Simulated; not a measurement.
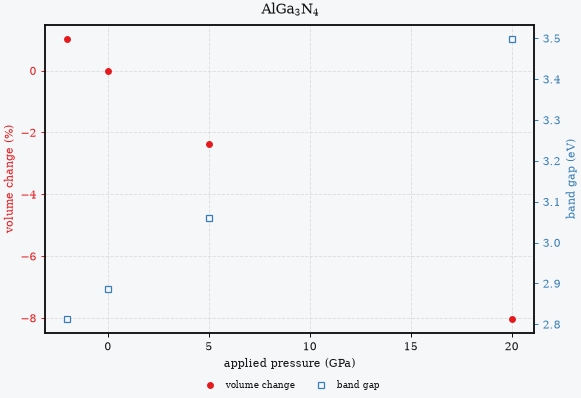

The picture above shows the volume change and band gap against applied pressure for AlGa₃N₄, space group Pm (No. 6).

Cell as given: a = 5.139 Å, b = 3.163 Å, c = 5.477 Å, α = 90.00°, β = 90.04°, γ = 90.00°; 8 atoms.

Method: volume, enthalpy and cell of a crystal along a series of hydrostatic pressures at zero temperature, keeping its symmetry; changes are against the given cell; the k mesh follows the cell and the gap; plane waves with PAW datasets, Γ-centred k mesh. Level: r2SCAN, no spin polarisation.

wave cutoff 500 eV; occupations Gaussian; k mesh at zero pressure 6×8×4; smearing width at zero pressure 0.02 eV.

The points at applied pressure 2 GPa and 10 GPa are left out of the plot. What values does the calculation give there?

```tsv
applied pressure (GPa)	volume change (%)	band gap (eV)
2	-0.98	2.958
10	-4.45	3.219
```

Run times: 6 timed runs behind this (inputs of 8 atoms) took 30 s to 2.4 min of wall time each (median 41 s), on 2 threads of Arm Neoverse V1 or Intel Xeon 6975P-C (Granite Rapids). For example: r2SCAN cell relaxation, 2.4 min. The hosts were shared with other jobs. The program was a development build.
